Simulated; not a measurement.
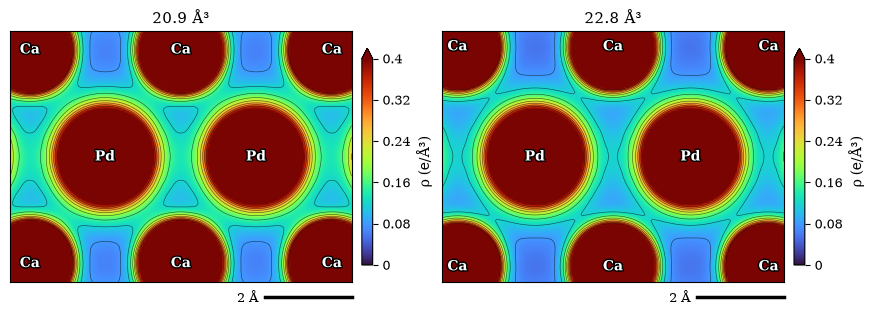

CaPd. The valence pseudo-density of cells scaled evenly to different volumes (given per atom above each panel), on the (011̄) plane of each (indices in the axes of the cell below), at one length scale and on one colour scale.

A structure from a database of computed crystals, not necessarily the ambient phase.

Method: DFT, PBEsol, PAW with the program's default frozen-core files, scalar-relativistic.

Core electrons are frozen (PAW), and the valence fields are smoothed inside the atomic spheres.

The largest cell:

```yaml
crystal:
  lattice:
    - [3.57444, 0.00000, 0.00000]
    - [0.00000, 3.57444, 0.00000]
    - [0.00000, 0.00000, 3.57444]
  atoms:
    - { symbol: Ca, position: [0.00000, 0.00000, 0.00000] }
    - { symbol: Pd, position: [0.50000, 0.50000, 0.50000] }
```

| volume (Å³/atom) | Ca–Pd contact in the plane (Å) | ρ at its midpoint (e/Å³) | pressure (GPa) | 
| --- | --- | --- | --- |
| 20.90 | 3.005 | 0.157 | −0.1 | 
| 21.54 | 3.036 | ? | ? | 
| 22.83 | 3.096 | 0.137 | −4.7 | 

> What values belong in the row with question marks?

Over the known rows ln ρ falls by 1.50 per Å of Ca–Pd distance (the line through the two), which gives 0.150 e/Å³ at 3.036 Å; the calculation gives 0.150 e/Å³. For the pressure, a straight line in volume between the neighbouring rows gives −1.6 GPa; the calculation gives −1.9.

Timing: 3 timed runs behind this (inputs of 2 atoms) took 5.3 to 12 s of wall time each, on one thread of Arm Neoverse V1. Launch command: `dft run input.yaml --threads 1 --pin off --max-ram 2048MiB --backend cpu --events-out ev --progress --plain --runs-dir out`. The hosts were shared, so the times are rough. The program was a development build.
